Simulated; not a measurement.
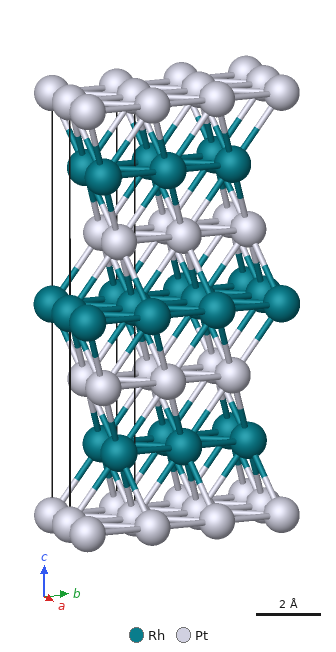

The starting point is a symmetric starting cell of PtRh. Style: ball-and-stick. Shown: the conventional cell (3 times the calculation's cell), repeated 2 × 3 × 1 with one cell outlined, slightly off an axis. Lengths and directions refer to the drawn axes.

All numbers below come from DFT PBEsol, scalar-relativistic, plane waves, PAW. Set-up: plane-wave cutoff 420 eV; k-point mesh 18 × 18 × 18; occupations gaussian; smearing width 0.1 eV; no spin polarisation.

The variant: The cell is strained by +7.0 % along c and +1.0 % across it (volume +9.0 %), the atoms keeping their fractional coordinates. No relaxation follows. The starting cell wasn't computed here and needn't be at equilibrium, so the pressure needn't be due to the change alone.

Input file:
```yaml
crystal:
  lattice:
    - [1.3834973749, 0.7987625819, 4.7880549001]
    - [-1.3834973749, 0.7987625819, 4.7880549001]
    - [0.0, -1.5975251636, 4.7880549001]
  atoms:
    - { symbol: Rh, position: [0.5, 0.5, 0.5] }
    - { symbol: Pt, position: [0.0, 0.0, 0.0] }
basis:
  ecutwfc: 420
kpoints:
  mp_grid: { grid: [18, 18, 18] }
hamiltonian:
  xc: pbesol
scf:
  occupations: { method: gaussian, width: 0.1 }
output:
  forces: true
  stress: true
  eigenvalues: true
```

Launched with:
```bash
dft run input.yaml --threads 1 --pin off --max-ram 1331MiB --backend cpu --events-out ev --progress --plain --runs-dir out
```

Q: What is the effect?

A: The pressure is −22.4 GPa (not all of it need come from the change, since the unchanged cell can be under pressure at this level too). The principal stresses (compression positive) are −29.6 GPa along c and −18.7 GPa across it. All forces vanish by symmetry. Near-neighbour distances before and after: Pt–Rh 2.741 → 2.878 Å, Pt–Pt 2.741 → 2.767 Å, Rh–Rh 2.741 → 2.767 Å. The space group stays R-3m (No. 166).

The changed structure in the same view:

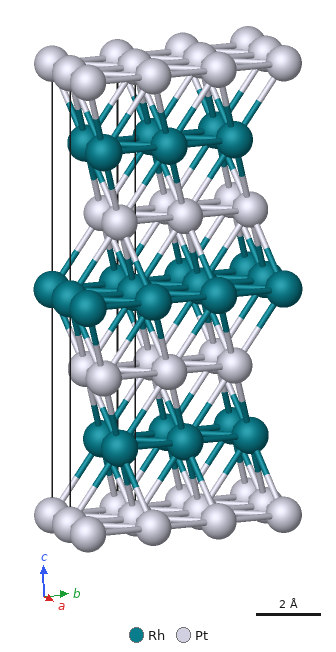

Run time: the PBEsol single point behind this (2 atoms in its input) took 20 s of wall time on one thread (processor not recorded). The program was a development build.
